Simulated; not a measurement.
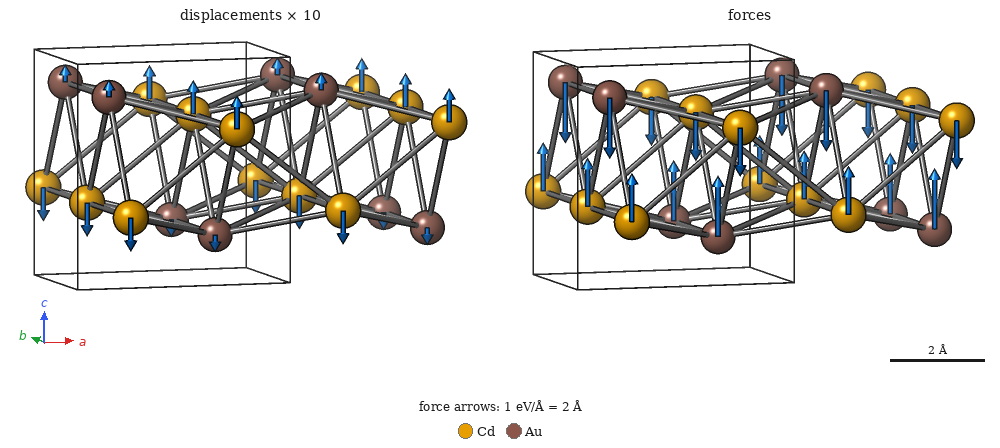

Left: a symmetric starting cell of CdAu, with blue arrows for the displacements applied to it (without the part that the change of the cell carries along). Right: the displaced structure with the computed forces. Besides, the cell is strained by +2.0 % along a, +1.5 % along b, −1.2 % along c (volume +2.2 %). Style: ball-and-stick. Shown: the cell of the calculation, repeated 2 × 2 × 1 with one cell outlined, slightly off an axis.

Computed with DFT PBE, scalar-relativistic, plane waves, PAW. Settings: plane-wave cutoff 420 eV; k-point mesh 10 × 14 × 10; occupations gaussian; smearing width 0.1 eV; no spin polarisation.

> How do the forces relate to the distortion?

Atoms are displaced by up to 0.07 Å (root mean square over those that move 0.06 Å) relative to the cell. No relaxation follows. The starting cell wasn't computed here and needn't be at equilibrium, so the pressure needn't be due to the change alone. The pressure is 4.9 GPa (not all of it need come from the change, since the unchanged cell can be under pressure at this level too). The principal stresses (compression positive) are 7.2 GPa along c, 4.7 GPa along b, 2.7 GPa along a. The largest forces, 0.66 eV/Å, act on 2 Au atoms of the calculation's cell. The forces mostly point back along the displacements (cosine −0.92). Near-neighbour distances before and after: Cd–Cd 3.003 → 3.119 Å, Au–Cd 2.899 → 2.792 to 2.981 Å, Cd–Cd 3.154 → 3.200 Å, Au–Au 3.154 → 3.200 Å. The space group stays Pmma (No. 51).

Run time: the PBE single point behind this (4 atoms in its input) needed 2 min (wall time) on one thread (processor not recorded). Launch command: `dft run input.yaml --threads 1 --pin off --max-ram 1331MiB --backend cpu --events-out ev --progress --plain --runs-dir out`. The program was a development build.
